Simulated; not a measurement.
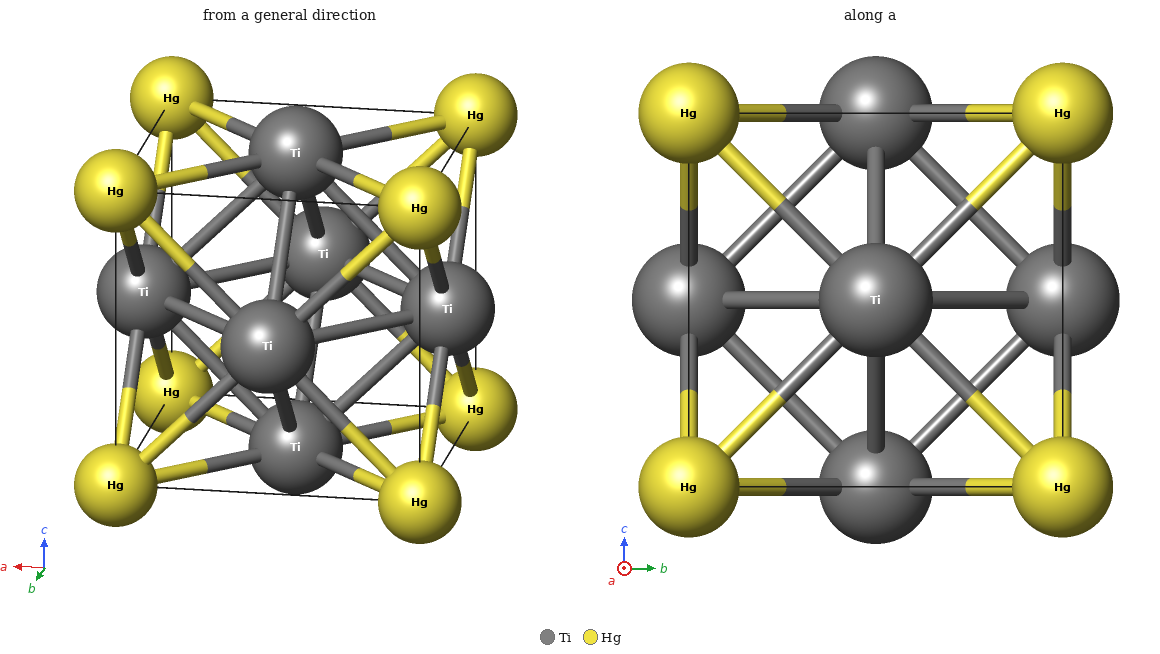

Shown here is a ball-and-stick view of the crystal, taken from a general direction and along the a axis. The conventional unit cell is outlined; an atom on or near a face, edge or corner is repeated at each equivalent position.

**What ratio of elements does the structure have?**

Ti₃Hg. The cell holds 3 Ti, 1 Hg, counting shared atoms by their share.

**Identify the space group.**

Pm-3m (No. 221), with Ti on 3c and Hg on 1a.

**To which structure type does it belong?**

Cu₃Au (L1₂) type.

The initial geometry was a structure as deposited in the Crystallography Open Database. Earlier steps of the study may have refined or changed the cell and positions. An electronic-structure calculation with the program was run on it.

Cost: the run behind this (4 atoms in its input) took 23 s on one thread (processor not recorded). The program was a development build.
